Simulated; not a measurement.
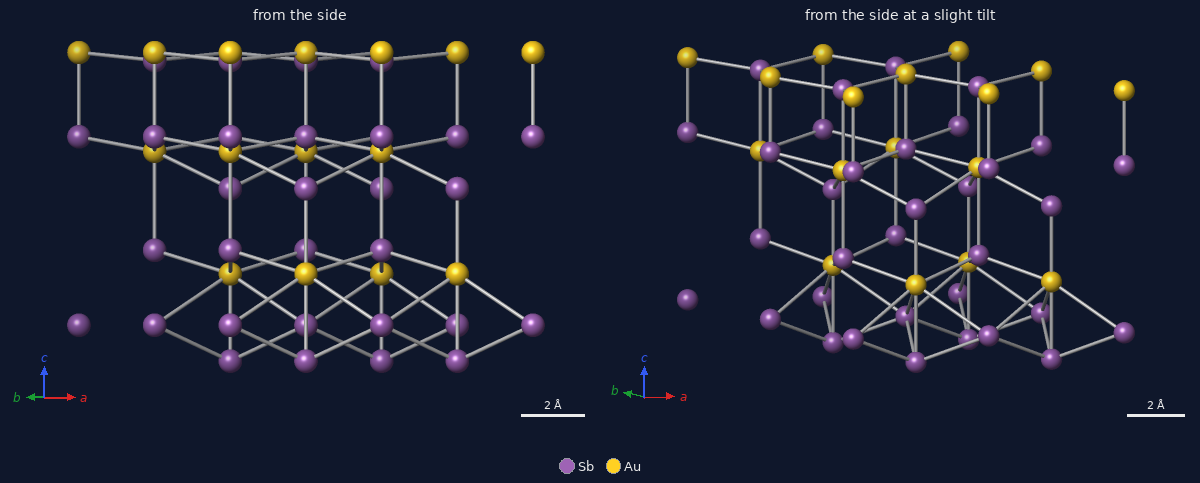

A ball-and-stick picture of a periodic slab, seen from the side and from the side at a slight tilt. The surface normal points up in side views; the vacuum is left out. 2×2 cells are drawn in the plane, with atoms at the edges repeated.

The cell holds 6 Sb, 3 Au. The slab was cut from bulk Sb2Au (Fm-3m).

Q: Are the two faces alike, and what ends them?

A: The top face ends in Au and Sb, the bottom face in Sb. The faces differ, so the slab can carry a dipole.

Q: How far does the slab extend along the normal?

A: About 10 Å from the lowest to the highest atom.

Q: Give the Miller indices of the face.

A: (1 1 1).

Theory: DFT PBE, scalar-relativistic, plane waves, PAW. Numerical settings: a basis cut at 420 eV, a 9×9×1 grid in reciprocal space, Gaussian smearing of 0.1 eV, no spin polarisation.

Q: Predict the work functions of both surfaces.

A: 4.44 eV at the top and 4.17 eV at the bottom.

The initial geometry was a structure based on an entry of the Crystallography Open Database, from which, or from its relaxed cell, a slab was cut. The atoms were relaxed in a fixed cell with the program, DFT PBE, scalar-relativistic, plane waves, PAW.

Run time: the PBE relaxation behind this (9 atoms in its input) needed 3.9 min of wall time on one thread (processor not recorded). The program was a development build.
